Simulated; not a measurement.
## Electronic structure of CdSnAs₂ in real space

Input file:

```
crystal:
  lattice:
    - [-3.0730450726, 3.0730450726, 6.021164528]
    - [3.0730450726, -3.0730450726, 6.021164528]
    - [3.0730450726, 3.0730450726, -6.021164528]
  atoms:
    - { symbol: Cd, position: [0.0, 0.0, 0.0] }
    - { symbol: Cd, position: [0.75, 0.25, 0.5] }
    - { symbol: Sn, position: [0.25, 0.75, 0.5] }
    - { symbol: Sn, position: [0.5, 0.5, 0.0] }
    - { symbol: As, position: [0.62035859, 0.625, 0.49535859] }
    - { symbol: As, position: [0.375, 0.87035859, 0.99535859] }
    - { symbol: As, position: [0.12964141, 0.125, 0.50464141] }
    - { symbol: As, position: [0.875, 0.37964141, 0.00464141] }
basis:
  ecutwfc: 500
kpoints:
  mp_grid: { grid: [8, 8, 8] }
hamiltonian:
  xc: r2scan
scf:
  occupations: { method: gaussian, width: 0.01 }
output:
  forces: true
  stress: true
  eigenvalues: true
  write_density: true
  write_potential: true
  elf: true
  volumetric_format: npy
relax:
  adjacent_minimum: "off"
  f_tol: 0.005
  max_steps: 80
  cell: { stress_tol: 0.05 }
```

Command:

```sh
dft run input.yaml --threads 2 --pin off --max-ram 5120MiB --backend cpu --events-out ev --progress --plain --runs-dir out
```

Below, planes, directions and counts refer to the conventional cell (a = 6.14 Å, b = 6.14 Å, c = 12.03 Å, α = 90.00°, β = 90.00°, γ = 90.00°).

The fields are those of the run's last geometry, not of the input's.

Space group I-42d; a structure from a database of computed crystals, not necessarily the ambient phase.

Computed with an electronic-structure code, DFT r2SCAN, scalar-relativistic, plane waves, PAW.

The density is the valence pseudo-density of a PAW calculation; it isn't the true density close to the nuclei.

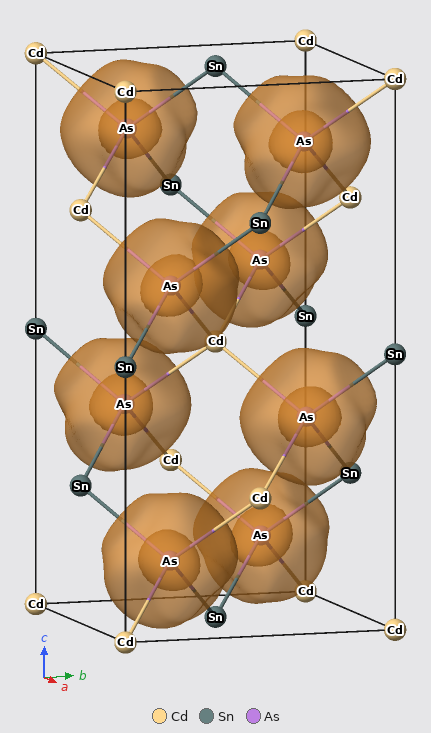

Figure 1. Isosurface of the electron localisation function at 0.55 (orange), seen slightly off an axis. Only the valence region is drawn (cores and ρ < 0.01 e/Å³ removed). Sticks mark near contacts.

> Where are the electrons localised?

The ELF exceeds this value in eight regions on As in which the atom's valence shell and bonds are merged, counted in one cell of 16 atoms. Regions shared between cells count once.


Sn–As (2.63 Å): the ELF peaks at about 0.75 between the atoms: localised, covalent bonding. Cd–As (2.66 Å): the ELF is about 0.45 at the midpoint.

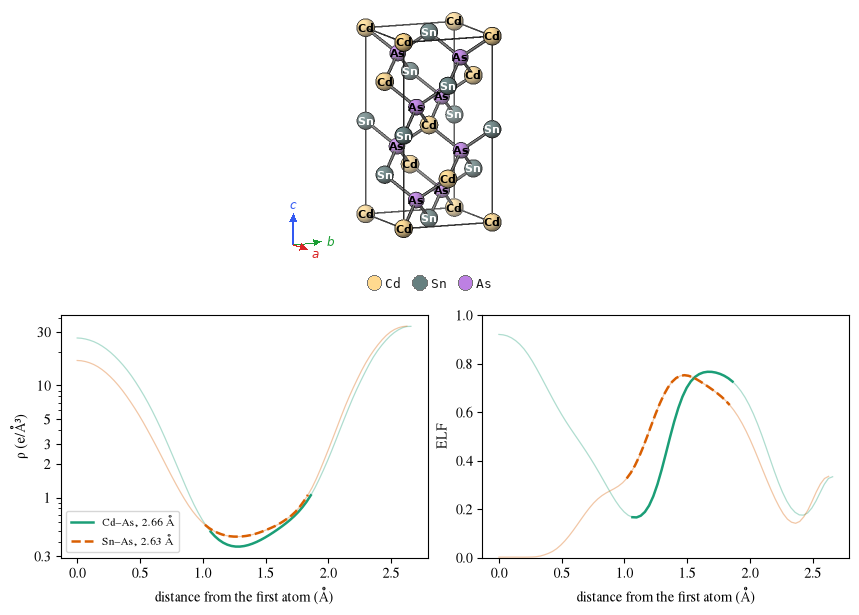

Figure 2. Valence pseudo-density and ELF along straight lines between neighbouring atoms. Thin, pale parts lie inside the atomic spheres. The structure is drawn too.

> Compare the contacts.

Cd–As (2.66 Å): the density is about 0.37 e/Å³ at the midpoint; the ELF is about 0.45 at the midpoint.
Sn–As (2.63 Å): ρ is about 0.45 e/Å³ halfway; the ELF peaks at about 0.75 between the atoms; a shared electron pair.

Run time: the r2SCAN cell relaxation behind this (8 atoms in its input) needed 12 min of wall time on 2 threads of Intel Xeon at 2.5 GHz (Skylake/Cascade Lake), with a peak memory of 1.9 GiB. The host was shared, so the time is rough. The program was a development build.
